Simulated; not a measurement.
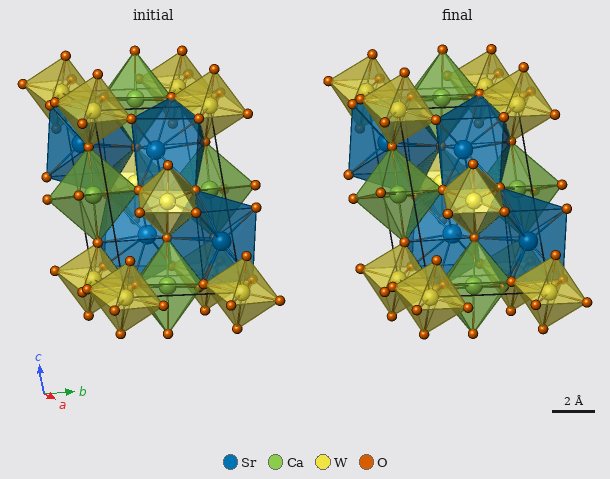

The structure of a crystal of Sr2CaWO6 (set up in P2_1/c) (coarse preliminary run) before (left) and after (right) a relaxation, at one scale.

A polyhedral model of the cell of the calculation, reduced to other axes, seen slightly off an axis. Lengths and directions refer to the drawn axes.

All numbers below come from DFT PBE+U, scalar-relativistic, plane waves, PAW.

The input:
```yaml
crystal:
  lattice:
    - [5.8, 0.0, 0.0]
    - [0.0, 5.813, 0.0]
    - [-5.7951298684, 0.0, 8.206998555]
  atoms:
    - { symbol: Sr, position: [0.2512, 0.0358, 0.7502] }
    - { symbol: Sr, position: [0.7488, 0.5358, 0.7498] }
    - { symbol: Sr, position: [0.7488, 0.9642, 0.2498] }
    - { symbol: Sr, position: [0.2512, 0.4642, 0.2502] }
    - { symbol: Ca, position: [0.5, 0.5, 0.0] }
    - { symbol: Ca, position: [0.5, 0.0, 0.5] }
    - { symbol: W, position: [0.0, 0.5, 0.5] }
    - { symbol: W, position: [0.0, 0.0, 0.0] }
    - { symbol: O, position: [0.855, 0.518, 0.276] }
    - { symbol: O, position: [0.145, 0.018, 0.224] }
    - { symbol: O, position: [0.145, 0.482, 0.724] }
    - { symbol: O, position: [0.855, 0.982, 0.776] }
    - { symbol: O, position: [0.319, 0.331, 0.542] }
    - { symbol: O, position: [0.681, 0.831, 0.958] }
    - { symbol: O, position: [0.681, 0.669, 0.458] }
    - { symbol: O, position: [0.319, 0.169, 0.042] }
    - { symbol: O, position: [0.201, 0.783, 0.54] }
    - { symbol: O, position: [0.799, 0.283, 0.96] }
    - { symbol: O, position: [0.799, 0.217, 0.46] }
    - { symbol: O, position: [0.201, 0.717, 0.04] }
basis:
  ecutwfc: 420
kpoints:
  mp_grid: { grid: [4, 4, 4] }
hamiltonian:
  xc: pbe
  hubbard: { sites: [{ species: W, l: d, u_eff: 6.2 }] }
scf:
  occupations: { method: gaussian, width: 0.1 }
output:
  forces: true
  stress: true
  eigenvalues: true
relax:
  adjacent_minimum: "off"
  f_tol: 0.05
  max_steps: 80
  cell: { stress_tol: 0.5 }
```

Launched with:
```bash
dft run input.yaml --threads 4 --pin off --max-ram 10240MiB --backend cpu --events-out ev --progress --plain --runs-dir out
```

### Describe what moved and what it gained.

After 4 accepted moves (6 points after the start) the energy has fallen by 22.3 meV per atom. The largest force component goes from 1.4 to 0.015 eV/Å. The pressure goes from 6.18 to −0.02 GPa. The SCF was repeated twice at an unchanged geometry on a basis and grid sized afresh for the cell, which shifted the energy by 1.3 meV per atom at most. The largest moves relative to the cell, 0.17 Å, are those of O17, O18, O19 and O20. O17 goes along [2 3 −2]. Largest moves by element: O 0.17 Å, Sr 0.07 Å. Ca and W stay in place. Cell: a 5.800 → 5.793 Å (−0.1 %), b 5.813 → 5.940 Å (+2.2 %), c 10.052 → 10.078 Å (+0.3 %), β 125.3° → 124.9°. Volume +2.8 %. Some distances before and after: Sr1–O18 2.979 → 2.758 Å, Sr1–O19 2.769 → 2.945 Å, Sr1–O17 2.448 → 2.548 Å, Sr1–O13 2.902 → 2.803 Å. Among the angles between lasting bonds that change: Sr2–O13–W7 108.5° → 102.3°, Sr3–O20–Ca5 77.9° → 83.1°, Sr2–O20–Sr4 104.4° → 99.3°. The space group stays P2_1/c (No. 14).

Run time: the PBE+U cell relaxation behind this (20 atoms in its input) needed 65 s of wall time on 4 threads of Intel Xeon 6975P-C (Granite Rapids), with a peak memory of 1.7 GiB. The host was shared, and the program was a development build.
